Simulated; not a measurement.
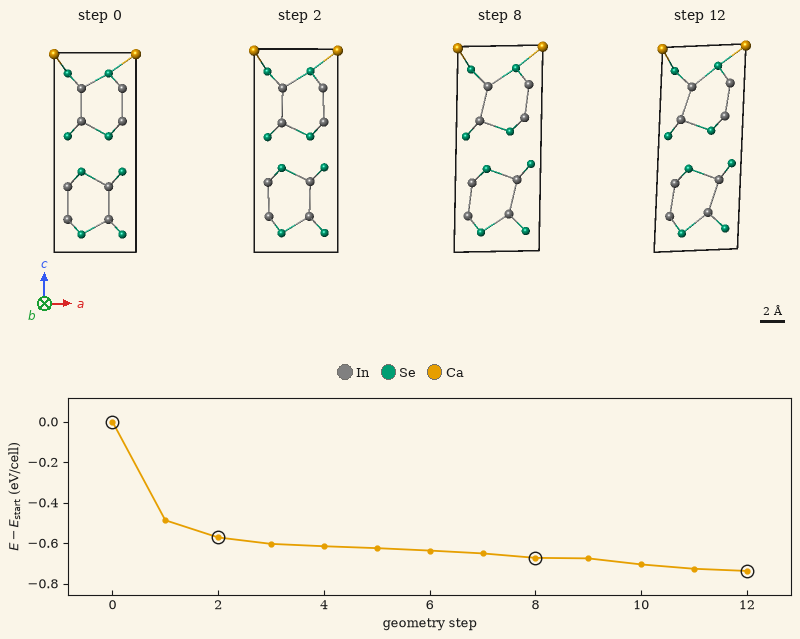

Frames of a relaxation of crystalline CaIn₈Se₈ (set up in P2/m) (coarse preliminary run), marked on the history of the run. A ball-and-stick model of the cell of the calculation, seen along the b axis.

Case: 1 Ca put on empty site 1 of 2 host cells, relaxed.

All numbers below come from DFT PBE+D3(BJ), scalar-relativistic, plane waves, PAW. Set-up: plane-wave cutoff 420 eV; k-point mesh 6 × 6 × 1; occupations gaussian; smearing width 0.1 eV; no spin polarisation; cell and atoms relaxed; force threshold 0.0325 eV/Å; at most 70 steps.

What happens along the run?

Answer. The run was cut off at its time limit before it had confirmed the relaxation, so the last structure need not be the relaxed one. The largest moves relative to the cell, 0.62 Å, are those of In atoms. Largest moves by element: In 0.62 Å, Se 0.50 Å. Ca stays in place. The drawn cell changes as follows: a 8.066 → 8.189 Å (+1.5 %), b 4.033 → 4.061 Å (+0.7 %), c 17.030 → 17.485 Å (+2.7 %), β 90.0° → 85.8°, γ 120.0° → 119.7°; the volume changes by +4.9 %. Among the contacts that change: Se–Se 3.812 → 3.102 Å, In–Se 2.659 → 2.875 Å, In–Se 2.659 → 2.849 Å, In–In 2.793 → 2.951 Å. Among the angles between lasting bonds that change: In–In–Se 118.9° → 147.3°, In–In–Se 118.9° → 91.4°, In–In–Se 118.9° → 106.9°. The space group stays P2/m (No. 10). Over 12 geometry steps the energy falls by 0.738 eV per cell of the calculation. The largest force component goes from 0.71 to 0.021 eV/Å. Pressure: 3.05 GPa at the start and −0.11 GPa at the end. The run took 14 min on 2 threads of Arm Neoverse V1, on a shared host, peak memory 1.7 GiB. From step 0 to 2: In atoms move most (0.34 Å), volume +6.9 %, energy −0.572 eV per cell of the calculation. From step 2 to 8: In atoms move most (0.42 Å), volume +0.5 %, energy −0.101 eV per cell of the calculation. From step 8 to 12: Se atoms move most (0.17 Å), volume −2.4 %, energy −64.7 meV per cell of the calculation.

| step | E − E(0), meV/atom | largest force component, eV/Å | pressure, GPa | volume, Å³/atom |
| --- | --- | --- | --- | --- |
| 0 | 0.00 | 0.7137 | 3.05 | 28.223 |
| 1 | -28.66 | 0.5469 | -0.81 | 30.972 |
| 2 | -33.66 | 0.2106 | -0.04 | 30.159 |
| 3 | -35.53 | 0.1507 | -0.05 | 30.354 |
| 4 | -36.21 | 0.0670 | -0.07 | 30.307 |
| 5 | -36.77 | 0.0727 | 0.06 | 30.348 |
| 6 | -37.47 | 0.0484 | 0.04 | 30.368 |
| 7 | -38.29 | 0.0752 | 0.06 | 30.357 |
| 8 | -39.59 | 0.1308 | -0.07 | 30.319 |
| 9 | -39.74 | 0.1345 | -0.32 | 30.196 |
| 10 | -41.50 | 0.0493 | -0.16 | 30.154 |
| 11 | -42.76 | 0.0864 | -0.31 | 29.907 |
| 12 | -43.39 | 0.0213 | -0.11 | 29.596 |
